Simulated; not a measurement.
## Single-point calculation of ZrSe₂ (part 1 of 2)

System: ZrSe₂ (slab, 12 atoms in the cell).
Method: DFT PBE+D3(BJ), spin-orbit coupling, plane waves, PAW.

The structure derives from an entry of the Crystallography Open Database.

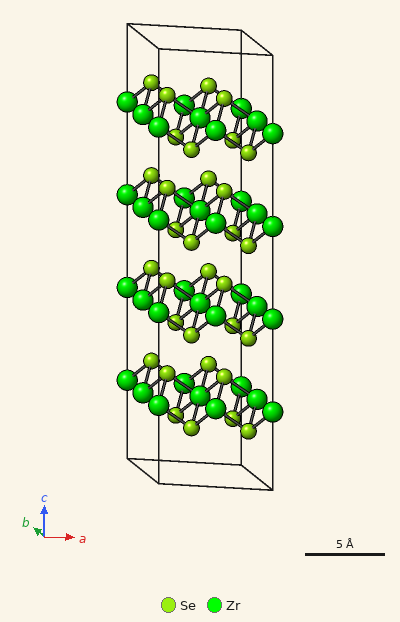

The structure as given in the input (ball-and-stick view of the 2 × 2 repeat of the cell, with the vacuum cut short, seen slightly off an axis). An atom can appear more than once, as a periodic image.

## Key numbers

| quantity | value |
| --- | --- |
| outcome | converged |
| electrons treated | 176 |
| free energy | −60513.2502 eV |
| work function, top face | 5.30 eV |
| work function, bottom face | 5.30 eV |
| Fermi energy | −5.298 eV |
| gap on the k-point mesh | 0.04 eV |
| gap on the band path | 0.04 eV |
| net moment of the cell | 0.00 μB |
| integrated absolute moment | 0.00 μB |
| work function (upper face) | 5.30 eV |
| hardware | 8 threads of Intel Xeon @ 2.50GHz (Skylake/Cascade Lake), 176 GiB of memory available, shared host |
| wall time | 7.1 min (CPU time 51 min) |
| peak memory | 17 GiB |

## Remarks

Warnings of the run: the exchange-correlation potential is rough where the density is thin.

## Input file
```yaml
crystal:
  lattice:
    - [3.7409588451, 0.0, 0.0]
    - [-1.8704794226, 3.2397653944, 0.0]
    - [0.0, 0.0, 68.6109370448]
  atoms:
    - { symbol: Se, position: [0.6666666667, 0.3333333333, 0.3445675538] }
    - { symbol: Zr, position: [0.0, 0.0, 0.367890606] }
    - { symbol: Se, position: [0.3333333333, 0.6666666667, 0.39115521] }
    - { symbol: Se, position: [0.6666666667, 0.3333333333, 0.4327435577] }
    - { symbol: Zr, position: [0.0, 0.0, 0.4560060887] }
    - { symbol: Se, position: [0.3333333333, 0.6666666667, 0.4792667668] }
    - { symbol: Se, position: [0.6666666667, 0.3333333333, 0.5207332332] }
    - { symbol: Zr, position: [0.0, 0.0, 0.5439939113] }
    - { symbol: Se, position: [0.3333333333, 0.6666666667, 0.5672564423] }
    - { symbol: Se, position: [0.6666666667, 0.3333333333, 0.60884479] }
    - { symbol: Zr, position: [0.0, 0.0, 0.632109394] }
    - { symbol: Se, position: [0.3333333333, 0.6666666667, 0.6554324462] }
  periodic: [true, true, false]
basis:
  ecutwfc: 420
kpoints:
  mp_grid: { grid: [12, 12, 1] }
  band_path:
    path:
      - [0.0, 0.0, 0.0]
      - [0.05, 0.0, 0.0]
      - [0.1, 0.0, 0.0]
      - [0.15, 0.0, 0.0]
      - [0.2, 0.0, 0.0]
      - [0.25, 0.0, 0.0]
      - [0.3, 0.0, 0.0]
      - [0.35, 0.0, 0.0]
      - [0.4, 0.0, 0.0]
      - [0.45, 0.0, 0.0]
      - [0.5, 0.0, 0.0]
      - [0.4833333333, 0.0333333333, 0.0]
      - [0.4666666667, 0.0666666667, 0.0]
      - [0.45, 0.1, 0.0]
      - [0.4333333333, 0.1333333333, 0.0]
      - [0.4166666667, 0.1666666667, 0.0]
      - [0.4, 0.2, 0.0]
      - [0.3833333333, 0.2333333333, 0.0]
      - [0.3666666667, 0.2666666667, 0.0]
      - [0.35, 0.3, 0.0]
      - [0.3333333333, 0.3333333333, 0.0]
      - [0.3, 0.3, 0.0]
      - [0.2666666667, 0.2666666667, 0.0]
      - [0.2333333333, 0.2333333333, 0.0]
      - [0.2, 0.2, 0.0]
      - [0.1666666667, 0.1666666667, 0.0]
      - [0.1333333333, 0.1333333333, 0.0]
      - [0.1, 0.1, 0.0]
      - [0.0666666667, 0.0666666667, 0.0]
      - [0.0333333333, 0.0333333333, 0.0]
      - [0.0, 0.5, 0.0]
    npoints: 1
hamiltonian:
  xc: pbe
  dispersion: d3bj
scf:
  occupations: { method: gaussian, width: 0.01 }
  n_extra_bands: 12
output:
  eigenvalues: true
  write_density: true
  write_potential: true
  elf: true
  volumetric_format: npy
magnetization:
  noncollinear: true
  spin_orbit: true
```

Launch command:
```bash
dft run input.yaml --threads 8 --pin off --max-ram 22528MiB --backend cpu --events-out ev --progress --plain --runs-dir out
```

## The program's output
```
scf.n_extra_bands = 12 over 176 filled bands (N_el = 176.0): the run solves 188 bands
Engine: dft, x86_64-unknown-linux-gnu
Pseudopotentials: kind: paw_fr
Pseudopotential: Se, paw_fr, valence charge 16, recommended cutoff 420 eV (normal), Se.paw#standard-fr
Pseudopotential: Zr, paw_fr, valence charge 12, recommended cutoff 420 eV (normal), Zr.paw#standard-fr
Functional definition: PBE
  parameter kappa = 0.804
  parameter beta = 0.06672455060314922
  exchange = pbe_x(kappa = kappa, mu = beta*pi^2/3)
  correlation = pbe_c(beta = beta)
non-collinear run that drives no moment, with spin-orbit: no starting moment large enough to seed its density (crystal.atoms[].spin), no starting occupations that ask for one, no magnetisation constraint and no magnetic field, so the semilocal B_xc is pinned to zero
Crystal: 12 atoms, lattice volume = 831.553 Å³
Basis set: ecut = 420 eV, 16357 PW (Γ)
Bands: 188, of which v1, the nominal top of the filled ones, is band 176 counted from 1 (175 counted from 0)
Symmetry: 12 space group operations + 12 with time reversal
Magnetic group: BNS 164.86 (UNI 1316), of the structure as read, at distance tolerance 9.4e-5 Å
k-points: 19 of 144
Projection manifold: j_resolved (fully-relativistic pseudo-atomic orbitals)
Non-local potential: Se, projectors of the file, l = 0: 2, l = 1: 4, l = 2: 6, l = 3: 2
Non-local potential: Zr, projectors of the file, l = 0: 3, l = 1: 4, l = 2: 4, l = 3: 4
PAW form: soft (Blöchl's): semilocal exchange-correlation on the pseudo side does not see the compensation charge
PAW one-centre angular grid: Se, 590 points (default); XC on 96 Gauss nodes
PAW one-centre angular grid: Zr, 590 points (default); XC on 64 Gauss nodes
Initial density: superposition of atomic densities (neutral atoms: chi_scale 0, normalization atom)
Initial wavefunctions: pseudopotential atomic-orbital guess
Functional: x = pbe(κ = 0.804, μ = 0.2195149727645171), c = pbe(β = 0.06672455060314922)
SCF iter   1: F=—  HF=-60514.997995 eV  |F-HF|=—  |Δ(HF+E_count)|=         —  Δρ=2.28e-2  dr2=6.36e0  dr2_m=0.00e0 (ungated)  ethr=3.10e-3  |M|=0.00e0 ∫|m|=0.00e0 μB  |m|>n=0.0e0 m-floor=0.0e0 τ_xc=0.0e0  β_m=0.30  ⟨swp⟩=10.1  Hψ=10767  notcnv=0
preconditioner: auto → Resta (q_TF=auto, 2.106 Å⁻¹)  ε∞=3.2  [insulator: Δε(μ)=0.584 eV  Ē_g=6.871 eV  σ=0.010 eV  W_gap=1.00  n_scr=146 (ndim 8)  ℏωp=10.3 eV  f_vac=0.638  D(μ)=0.00/eV (n_scr^D=0)  ε∞_Penn≈3.2  vacuum switching on, ρ_ref=3.4e-3 e/Å³]
spin=Noncollinear: Resta preconditioning applied to the charge; magnetization (m_x, m_y, m_z) channels mix plain (no charge-response kernel on spin).
SCF iter   2: F=—  HF=-60513.769968 eV  |F-HF|=—  |Δ(HF+E_count)|=    1.23e0  Δρ=1.36e-2  dr2=2.01e0  dr2_m=0.00e0 (ungated)  ethr=3.10e-3  |M|=0.00e0 ∫|m|=0.00e0 μB  |m|>n=0.0e0 m-floor=0.0e0 τ_xc=0.0e0  β_m=0.46  ⟨swp⟩=2.7  Hψ=2879  notcnv=0  defer=60
SCF iter   3: F=—  HF=-60513.262786 eV  |F-HF|=—  |Δ(HF+E_count)|=   5.07e-1  Δρ=5.24e-3  dr2=2.35e-1  dr2_m=0.00e0 (ungated)  ethr=1.14e-3  |M|=0.00e0 ∫|m|=0.00e0 μB  |m|>n=0.0e0 m-floor=0.0e0 τ_xc=0.0e0  β_m=0.56  ⟨swp⟩=3.1  Hψ=3168  notcnv=0  defer=60
SCF iter   4: F=—  HF=-60513.245287 eV  |F-HF|=—  |Δ(HF+E_count)|=   1.75e-2  Δρ=1.36e-3  dr2=1.53e-2  dr2_m=0.00e0 (ungated)  ethr=1.34e-4  |M|=0.00e0 ∫|m|=0.00e0 μB  |m|>n=0.0e0 m-floor=0.0e0 τ_xc=0.0e0  β_m=0.75  ⟨swp⟩=3.7  Hψ=3371  notcnv=0  defer=60
SCF iter   5: F=—  HF=-60513.252095 eV  |F-HF|=—  |Δ(HF+E_count)|=   6.81e-3  Δρ=5.47e-4  dr2=2.80e-2  dr2_m=0.00e0 (ungated)  ethr=8.69e-6  |M|=0.00e0 ∫|m|=0.00e0 μB  |m|>n=0.0e0 m-floor=0.0e0 τ_xc=0.0e0  β_m=0.75  ⟨swp⟩=5.5  Hψ=4338  notcnv=0  defer=62
SCF iter   6: F=—  HF=-60513.249965 eV  |F-HF|=—  |Δ(HF+E_count)|=   2.13e-3  Δρ=1.72e-4  dr2=8.12e-4  dr2_m=0.00e0 (ungated)  ethr=8.69e-6  |M|=0.00e0 ∫|m|=0.00e0 μB  |m|>n=0.0e0 m-floor=0.0e0 τ_xc=0.0e0  β_m=0.88  ⟨swp⟩=4.7  Hψ=2991  notcnv=0  defer=64
SCF iter   7: F=—  HF=-60513.250115 eV  |F-HF|=—  |Δ(HF+E_count)|=   1.50e-4  Δρ=1.17e-4  dr2=1.20e-3  dr2_m=0.00e0 (ungated)  ethr=4.61e-7  |M|=0.00e0 ∫|m|=0.00e0 μB  |m|>n=0.0e0 m-floor=0.0e0 τ_xc=0.0e0  β_m=0.88  ⟨swp⟩=4.3  Hψ=3507  notcnv=0  defer=64
SCF iter   8: F=—  HF=-60513.250039 eV  |F-HF|=—  |Δ(HF+E_count)|=   7.55e-5  Δρ=5.50e-5  dr2=9.14e-5  dr2_m=0.00e0 (ungated)  ethr=4.61e-7  |M|=0.00e0 ∫|m|=0.00e0 μB  |m|>n=0.0e0 m-floor=0.0e0 τ_xc=0.0e0  β_m=0.75  ⟨swp⟩=2.9  Hψ=2422  notcnv=0  defer=62
SCF iter   9: F=—  HF=-60513.250182 eV  |F-HF|=—  |Δ(HF+E_count)|=   1.43e-4  Δρ=2.11e-5  dr2=7.83e-6  dr2_m=0.00e0 (ungated)  ethr=5.20e-8  |M|=0.00e0 ∫|m|=0.00e0 μB  |m|>n=0.0e0 m-floor=0.0e0 τ_xc=0.0e0  β_m=0.81  ⟨swp⟩=3.2  Hψ=3111  notcnv=0  defer=60
SCF iter  10: F=—  HF=-60513.250183 eV  |F-HF|=—  |Δ(HF+E_count)|=   9.83e-7  Δρ=8.01e-6  dr2=1.69e-6  dr2_m=0.00e0 (ungated)  ethr=4.45e-9  |M|=0.00e0 ∫|m|=0.00e0 μB  |m|>n=0.0e0 m-floor=0.0e0 τ_xc=0.0e0  β_m=0.70  ⟨swp⟩=2.9  Hψ=3492  notcnv=0  defer=60
SCF iter  11: F=—  HF=-60513.250183 eV  |F-HF|=—  |Δ(HF+E_count)|=   1.93e-7  Δρ=3.15e-6  dr2=1.69e-7  dr2_m=0.00e0 (ungated)  ethr=9.59e-10  |M|=0.00e0 ∫|m|=0.00e0 μB  |m|>n=0.0e0 m-floor=0.0e0 τ_xc=0.0e0  β_m=0.73  ⟨swp⟩=3.1  Hψ=2823  notcnv=0  defer=60
SCF iter  12: F=-60513.250183 eV  HF=-60513.250183 eV  |F-HF|=1.21e-8  |Δ(HF+E_count)|=   3.82e-8  Δρ=1.08e-6  dr2=1.34e-8  dr2_m=0.00e0 (ungated)  ethr=5.68e-11  |M|=0.00e0 ∫|m|=0.00e0 μB  |m|>n=0.0e0 m-floor=0.0e0 τ_xc=0.0e0  ⟨swp⟩=12.7  Hψ=7250  notcnv=0
SCF 1 converged in 12 iterations: F = -60513.250183 eV  dr2 = 1.34e-8
  greatest PAW one-centre occupation: 0.999 electrons in one spin orbital (limit 2), on the Se atom at site 5 (counted from 0), in its partial waves of l = 2
```

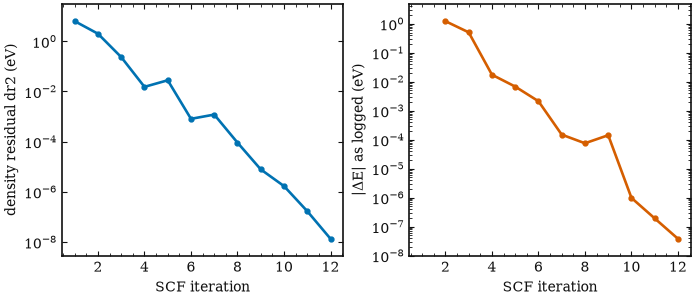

Convergence of the self-consistent field: density residual dr2 and size of the energy change against the SCF iteration. The residual falls almost steadily, with no more than small rises.

```
NSCF: frozen V_eff on 31 k-points
WARN: The output density's exchange-correlation potential varies sharply where the density is thin. Do not read a vacuum level from v_tot or v_xc, or from such a field of the output density. On a cell that repeats whose density bears no net charge and no dipole along the vacuum's axis use v_es (v_loc + v_h of the components); under efield.dipole_correction with no amplitude use v_es + v_field, which holds any external_charges[].barrier, or the levels of the report's work_function block, which leave it out; under a non-zero efield.amplitude the vacuum is tilted and has no level; on a cell that repeats and bears such a dipole with no correction it is tilted too, and efield.dipole_correction with no amplitude gives each side of its ramp a level where efield: is served; in a cell that repeats whose density bears a net charge (total_charge, or a fill off its count) it is curved and has none; of a slab under crystal.periodic whose density bears no net charge use v_es, which has a level on each side, short of where the two are joined; of another it falls or rises all the way out and has none; of a slab beside external_charges read slab_vacuum_level instead, which it has where they leave it neutral. The grid or the basis barely resolves most such structure, and the values can differ between equally converged runs; as a rule a tighter scf.convergence.dr2_threshold does not remove it. Where the density itself ripples (under the LDA too) a higher basis.ecutwfc lessens it. The files hold the spikes' plane waves up to the density's cutoff. Files: v_tot_of_output_density and the like, and their columns of v_z.tsv (output.write_potential); v_xc_of_output_density and the like, and their columns of v_comp_z.tsv (output.write_potential_components). Measured: with its Gaussian average of σ = 0.25 Å subtracted twice, the exchange-correlation potential is over 0.1 eV at 1533 of the grid points where the equally averaged density (valence and model cores) is under 1e-3 e/Å³, and 0.731 eV at the most among them, at an averaged density of 6.4e-4 e/Å³. The input density's (outcome.potential() and, of a run that writes arrays, v_tot and v_xc) is over 0.1 eV, so measured, at 1531 points of its own thin density, 0.735 eV at the most. See output.write_potential in the manual, Limitations
SCF converged after 12 iterations
Magnetization: |M| = 0.0000 μB,  M = (+0.0000, +0.0000, +0.0000) μB
Absolute magnetization: 0.0000 μB (∫|m|)
  site 0: m = (+0.0000, +0.0000, +0.0000) μB, |m| = 0.0000 μB  (R = 1.11 Å)
  site 1: m = (+0.0000, +0.0000, +0.0000) μB, |m| = 0.0000 μB  (R = 1.11 Å)
  site 2: m = (+0.0000, +0.0000, +0.0000) μB, |m| = 0.0000 μB  (R = 1.11 Å)
  site 3: m = (+0.0000, +0.0000, +0.0000) μB, |m| = 0.0000 μB  (R = 1.11 Å)
  site 4: m = (+0.0000, +0.0000, +0.0000) μB, |m| = 0.0000 μB  (R = 1.11 Å)
  site 5: m = (+0.0000, +0.0000, +0.0000) μB, |m| = 0.0000 μB  (R = 1.11 Å)
  site 6: m = (+0.0000, +0.0000, +0.0000) μB, |m| = 0.0000 μB  (R = 1.11 Å)
  site 7: m = (+0.0000, +0.0000, +0.0000) μB, |m| = 0.0000 μB  (R = 1.11 Å)
  site 8: m = (+0.0000, +0.0000, +0.0000) μB, |m| = 0.0000 μB  (R = 1.11 Å)
  site 9: m = (+0.0000, +0.0000, +0.0000) μB, |m| = 0.0000 μB  (R = 1.11 Å)
  site 10: m = (+0.0000, +0.0000, +0.0000) μB, |m| = 0.0000 μB  (R = 1.11 Å)
  site 11: m = (+0.0000, +0.0000, +0.0000) μB, |m| = 0.0000 μB  (R = 1.11 Å)
Free energy (F): -60513.250183 eV
Harris-Foulkes:  -60513.250183 eV  (|F-HF|=1.21e-8)
Internal energy: -60513.250178 eV  (E = F + TS)
E sigma→0 (E₀):  -60513.250180 eV
Entropy (-TS):   -0.000005 eV (-0.000 meV/atom)
Fermi energy:    -5.298047 eV
--- Per-component energies (eV) ---
  E_band       = -6098.869626
  E_kinetic    = 2284.104528
  E_local      = -2145728.517583  (includes V_loc(G=0)·N_el)
  E_nonlocal   = -4453.712709
  E_hartree    = 1070959.640259
  E_xc         = -1485.928094
  E_vxc        = -1556.265978  (∫ρ·V_xc dr)
  E_paw        = -27107.955618  (= ΣΔE_a)
  E_vpaw       = 1436.327881  (= ΣTr[D̂ρ^β])
  E_aug_tail   = -0.004644  (compensation charges beyond the density's cutoff)
  E_ewald      = 1045023.564362
  E_disp       = -4.440679  (pairwise vdW)
  E_smearing   = -0.000005  (= −TS)
  E_closure    = -0.000000  (closes the sum)
  Σ components = -60513.250183   (vs F -60513.250183, Δ=0.00e0)
--- Band table (eV; the first three rows and the last of 19) ---
```
